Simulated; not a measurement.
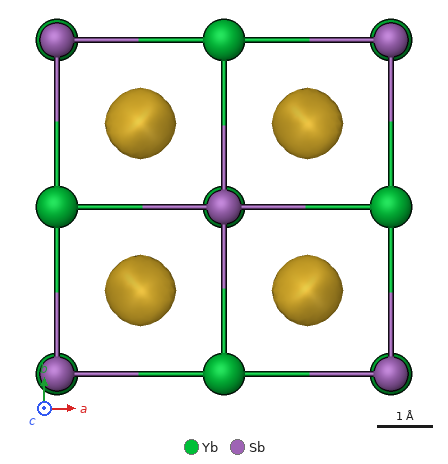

Crystal voids of YbSb in space group Fm-3m: the yellow surface encloses the regions where the procrystal electron density, the sum of the densities of spherically averaged neutral Hartree-Fock atoms, is below 0.01 e/bohr³ (1×1×1 cells, view along the c axis). No self-consistent density enters. Pale faces close the region where the drawn box cuts it. From Rb on the atoms have core potentials, so only their outer electrons count. The usual level for crystal voids is 0.002 e/bohr³; this crystal has almost no region below it, so a higher level is used, which marks the interstitial space of lowest density.

Origin of the cell: the input geometry of an electronic-structure calculation (not necessarily at equilibrium).

```yaml
crystal:
  lattice:
    - [6.08000, 0.00000, 0.00000]
    - [0.00000, 6.08000, 0.00000]
    - [0.00000, 0.00000, 6.08000]
  atoms:
    - { symbol: Yb, position: [0.50000, 0.00000, 0.00000] }
    - { symbol: Sb, position: [0.00000, 0.00000, 0.00000] }
    - { symbol: Yb, position: [0.50000, 0.50000, 0.50000] }
    - { symbol: Sb, position: [0.00000, 0.50000, 0.50000] }
    - { symbol: Yb, position: [0.00000, 0.00000, 0.50000] }
    - { symbol: Sb, position: [0.50000, 0.00000, 0.50000] }
    - { symbol: Yb, position: [0.00000, 0.50000, 0.00000] }
    - { symbol: Sb, position: [0.50000, 0.50000, 0.00000] }
```

### What share of the cell is void by this measure?

The voids take about 4 % of the cell (9 Å³ of 224.8 Å³) and are bounded by about 42 Å² of surface per cell.

### What shape does the empty space take in three dimensions?

They are isolated pockets that do not connect across cells.

### How low does the density fall, and where?

To about 0.0085 e/bohr³ near 0.25, 0.25, 0.25 (fractional), 2.6 Å from the nearest nucleus.

### At what density do the voids first join through the crystal?

At about 0.012 e/bohr³, as a three-dimensional network.

Run time: the calculation behind this (2 atoms in its input) took 4.7 s (wall time) on 2 threads (processor not recorded). The program was a development build.
